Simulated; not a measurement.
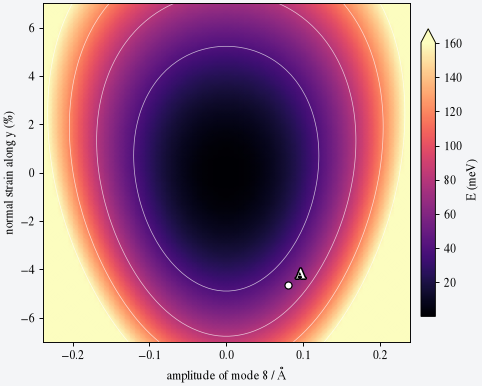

Cu₃Sb (Fm-3m, No. 225; 4 atoms in the cell). The energy is mapped over a normal mode and a strain (zone-centre modes of the 4-atom cell of this scan) (x, y and z along the cube axes). Coordinates scanned: (1) amplitude of mode 8 (106 cm⁻¹), largest displacement in the unstrained cell; (2) normal strain along y. Nothing is relaxed (the pattern is fixed in fractional coordinates). Grid: 7 × 7 points; 28 points were computed and 21 follow by symmetry. Points are written as (first, second). All energies are given in meV per cell relative to the lowest grid point. All numbers below come from DFT PBEsol, scalar-relativistic, plane waves, PAW. Settings: cutoff 520 eV, k-mesh 12×12×12, gaussian smearing 0.15 eV, no spin polarisation.

In the figure: a smooth colour map with a few white contour lines, one colour for all values above the top of the scale, the point A. Between grid points the surface is interpolated.

> Which way does the force act at A, and how strong is it?

A, at (0.080 Å, −4.67 %), is not a stationary point. The computed force is 600 meV for each Å towards smaller values of the first coordinate and 18 meV for each 1 % towards larger values of normal strain along y.

Time and hardware: the run behind this (4 atoms in its input) took 10 min of wall time on 2 threads of Intel Xeon Platinum 8259CL (Skylake/Cascade Lake). Launch command: `dft run input.yaml --threads 2 --pin off --max-ram 4096MiB --backend cpu --events-out ev --progress --plain --runs-dir out`. The host was shared, and the program was a development build.
